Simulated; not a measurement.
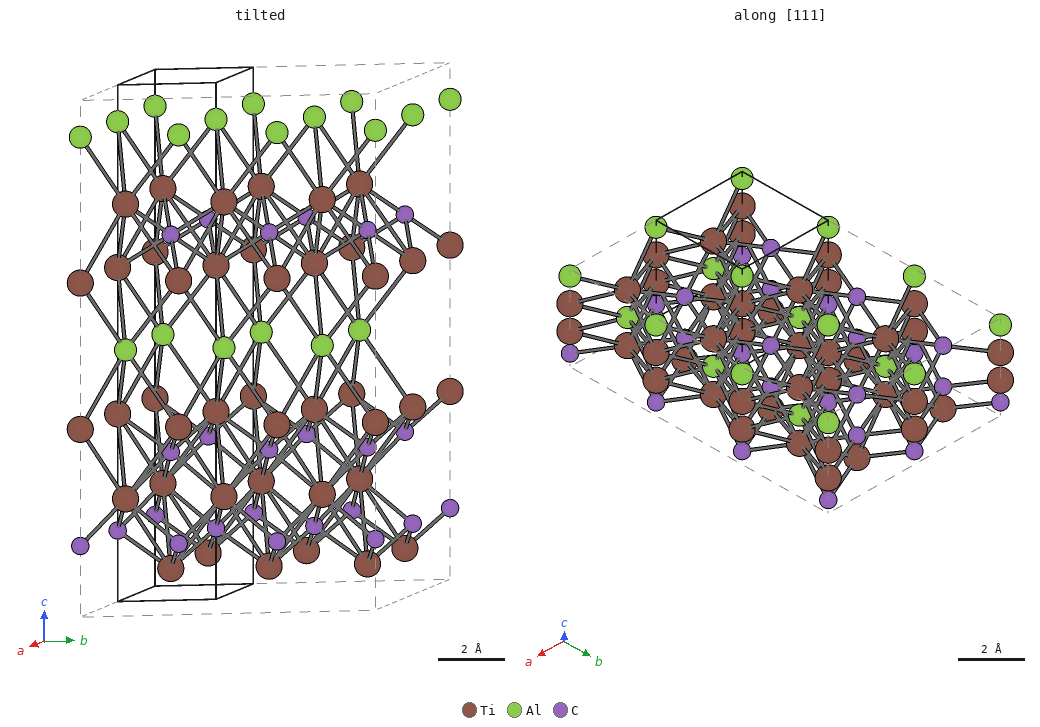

View slightly off an axis and along [111], drawn as a ball-and-stick model. The drawing covers 2×3×1 cells, and the solid lines enclose one conventional unit cell. Cell: a = 3.046 Å, b = 3.046 Å, c = 16.072 Å, α = 90.00°, β = 90.00°, γ = 120.00°.

What does the picture show?

Its composition is Ti5Al2C3. It takes space group P3m1 (No. 156) on a primitive hexagonal lattice. Cell content 5 Ti, 2 Al, 3 C; Z = 1. Counting contacts within bonding distance, the coordination numbers are Ti 9 to 12 (mean 9.6), Al 6 and C 6. Not all metal-metal contacts are counted.

Starting structure: a structure listed in the Materials Project. The cell was then strained or its atoms displaced on purpose. It was run through an electronic-structure code as a DFT input.

The PBEsol single point behind this (10 atoms in its input) needed 70 s of wall time on 2 threads of Arm Neoverse V2, with a peak memory of 0.98 GiB. The host was shared, so the time is rough. The program was a development build.
